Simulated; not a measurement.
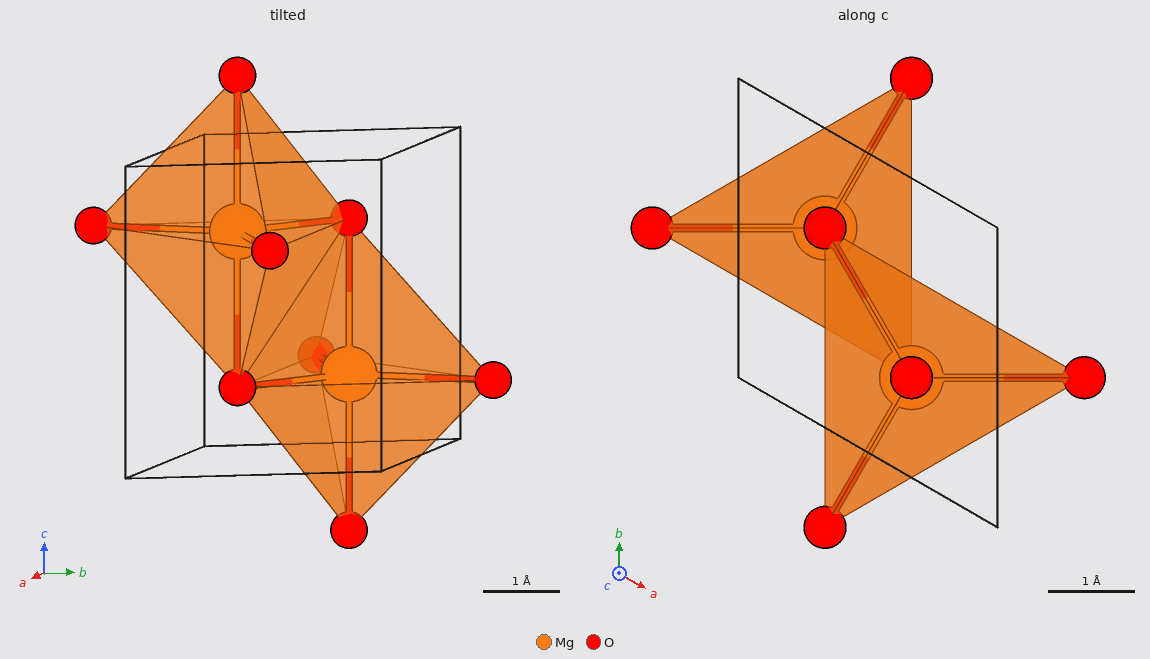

An orthographic polyhedral view of the structure, slightly off an axis and along the c axis. Atoms at the boundary of the conventional unit cell (the box) are drawn once for each face, edge or corner they touch. A few atoms beyond the faces are included.

MgO, space group P6_3/mmc (No. 194), a = 3.484 Å, b = 3.484 Å, c = 4.185 Å, α = 90.00°, β = 90.00°, γ = 120.00°. It derives from a structure listed in the Materials Project. Earlier steps of the study may have refined or changed the cell and positions. It was the input of a calculation with the program.

This one geometry was computed with an electronic-structure code (DFT, plane waves, PAW) at six levels of theory: HSE06, r2SCAN0, r2SCANh, PBE, dielectric-dependent PBE0 (fraction 1/eps_inf of PBE) and PBE0. It was relaxed beforehand with r2SCAN.

Which level gives the highest pressure at this volume, and what does that say about its equilibrium volume?

Answer. Highest: PBE (4.5 GPa), which points to the largest equilibrium volume. Lowest, with the smallest volume: r2SCAN0 (-2.6 GPa). Levels within 0.5 GPa of each other can't be told apart.

How does the band gap change with the level of theory?

Answer. PBE: a gap of 3.45 eV, direct; r2SCANh: a gap of 4.92 eV, direct; HSE06: a gap of 5.05 eV, direct; PBE0: a gap of 5.76 eV, direct; r2SCAN0: a gap of 6.18 eV, direct; dielectric-dependent PBE0 (fraction 1/eps_inf of PBE): a gap of 6.55 eV, direct.

Collect the results in a table.

Answer.
| level | cutoff (eV) | k-mesh of the run's cell | gap (eV) | pressure (GPa) |
| --- | --- | --- | --- | --- |
| HSE06 | 420 | 6×6×4 | 5.05 | -0.1 |
| r2SCAN0 | 500 | 6×6×4 | 6.18 | -2.6 |
| r2SCANh | 500 | 6×6×4 | 4.92 | -1.0 |
| PBE | 420 | 12×12×6 | 3.45 | 4.5 |
| dielectric-dependent PBE0 (fraction 1/eps_inf of PBE) | 420 | 6×6×4 | 6.55 | -1.4 |
| PBE0 | 420 | 6×6×4 | 5.76 | 0.0 |

Gaps are taken on the k-mesh, the band path or extra points of each run.

Time and hardware: 6 timed runs behind this (inputs of 4 atoms) needed 3.2 to 60 s of wall time each (median 38 s), on 2 threads of Arm Neoverse V1. Of these: PBE band structure, 3.2 s; HSE06 single point, 31 s; PBE0 single point, 31 s; r2SCANh single point, 45 s; r2SCAN0 single point, 45 s. Launch command: `dft run input.yaml --threads 2 --pin off --max-ram 2211MiB --backend cpu --events-out ev --progress --plain --runs-dir out`. The times give a sense of scale, and aren't a controlled comparison. The hosts were shared with other jobs. The program was a development build.
